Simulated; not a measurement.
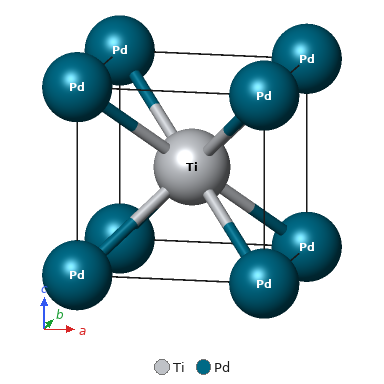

System: TiPd, space group Pm-3m (No. 221). The picture shows the conventional cell.

The given structure:
```yaml
crystal:
  lattice:
    - [3.18000, 0.00000, 0.00000]
    - [0.00000, 3.18000, 0.00000]
    - [0.00000, 0.00000, 3.18000]
  atoms:
    - { symbol: Ti, position: [0.50000, 0.50000, 0.50000] }
    - { symbol: Pd, position: [0.00000, 0.00000, 0.00000] }
```

How it was computed, with an electronic-structure code: periodic Kohn-Sham DFT of a crystal at fixed atoms, scaled to the stated factor times the given cell; pressure positive in compression. Level: PBE.

- method: frozen-core PAW
- relativity: scalar
- k mesh: 13×13×13
- occupations: Fermi–Dirac
- smearing width: 0.08 eV
- wave cutoff: 420 eV
- PAW set: soft_2

V(given) is 16.08 Å³/atom.

Describe the result: the pressure against V/V(given). The V/V(given) takes the values 0.96, 0.98, 1.00, 1.02, 1.04.

The pressure falls from 6.3 GPa at V/V(given) 0.96 to −5.8 GPa at 1.04, and changes sign near 1.00. The volume at zero pressure from a fit of the pressures is 16 Å³/atom. The bulk modulus from that fit is 152 GPa.

```csv
V/V(given),pressure (GPa)
0.96,6.3
0.98,2.7
1.00,-0.4
1.02,-3.3
1.04,-5.8
```

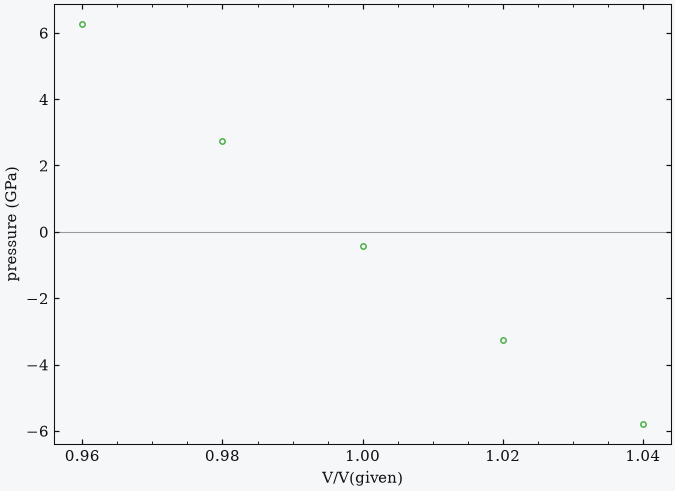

Cost: 5 timed runs behind this (inputs of 2 atoms) took 3.6 to 13 s of wall time each (median 4.4 s), on one thread of Arm Neoverse V2. Launch command: `dft run input.yaml --threads 1 --pin off --max-ram 2048MiB --backend cpu --events-out ev --progress --plain --runs-dir out`. The hosts were shared, so the times are rough. The program was a development build.
